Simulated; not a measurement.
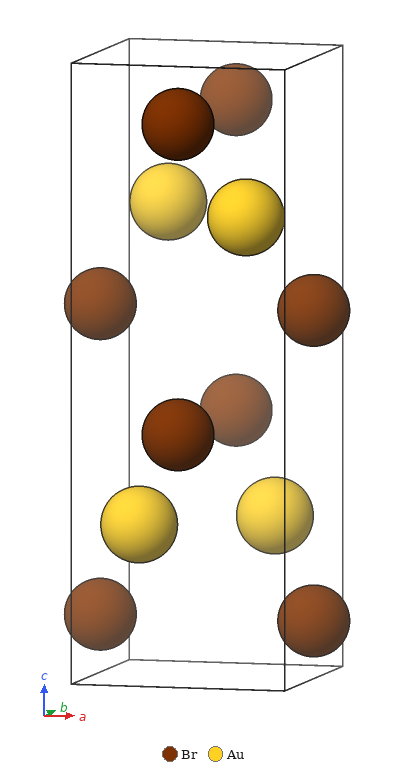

This spheres-only model is shown slightly off an axis. The conventional unit cell is outlined; an atom on or near a face, edge or corner is repeated at each equivalent position. Cell: a = 4.29 Å, b = 4.29 Å, c = 12.12 Å, α = 90.00°, β = 90.00°, γ = 90.00°.

The model is a structure as deposited in the Crystallography Open Database, scaled to 99.4 % of the listed volume; its atoms and cell weren't optimised. It went into a calculation with the program.

**Caption:**

The stoichiometry is AuBr. It is primitive tetragonal, space group P4_2/ncm (No. 138). Atoms per cell: 8 (4 Au, 4 Br). The coordination shell of Br holds two Au in a bent arrangement at about 2.4 Å. Au is surrounded by two Br in a linear arrangement at about 2.4 Å.

The numbers come from DFT, PAW plane waves, PBE, using an energy cutoff of 420 eV, the zone sampled with 6×6×2 points, Methfessel-Paxton smearing of 0.097 eV, no spin polarisation.

**Metal or not?**

A semiconductor at this level, with a gap of 1.77 eV on the k-mesh.

**What are the atomic charges by Bader's partition?**

Au +0.17 e; Br -0.17 e.

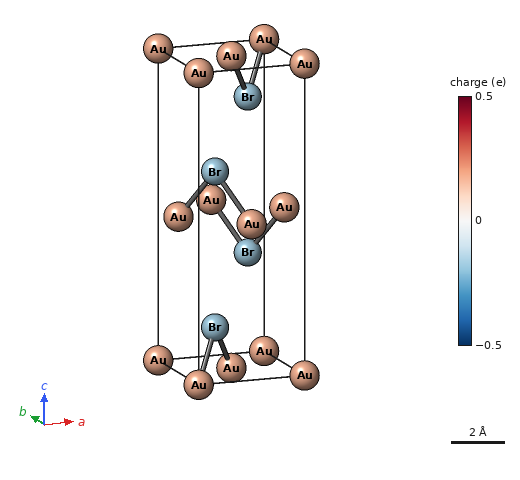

The atoms coloured by those charges. The run's cell of 8 atoms is drawn, so axes and origin can differ from the first picture.

**Do the forces and the stress vanish for this geometry?**

No. The largest force is 0.63 eV/Å, on Br. The pressure is 3.6 GPa, so the cell would expand. The stress isn't hydrostatic: its largest component is 5.0 GPa in size.

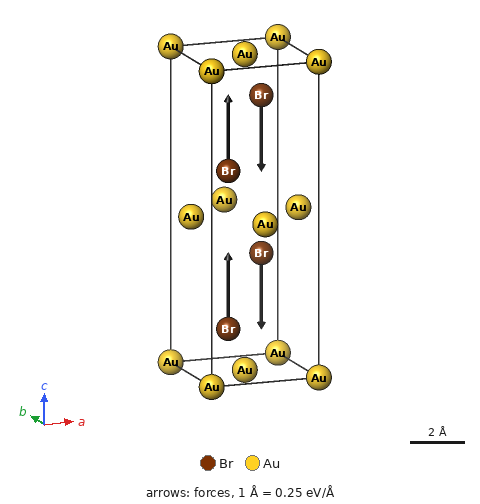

The forces as arrows. The run's cell of 8 atoms is drawn, so axes and origin can differ from the first picture.

Timing: the run behind this (8 atoms in its input) took 1.8 min (wall time) on one thread (processor not recorded). The program was a development build.
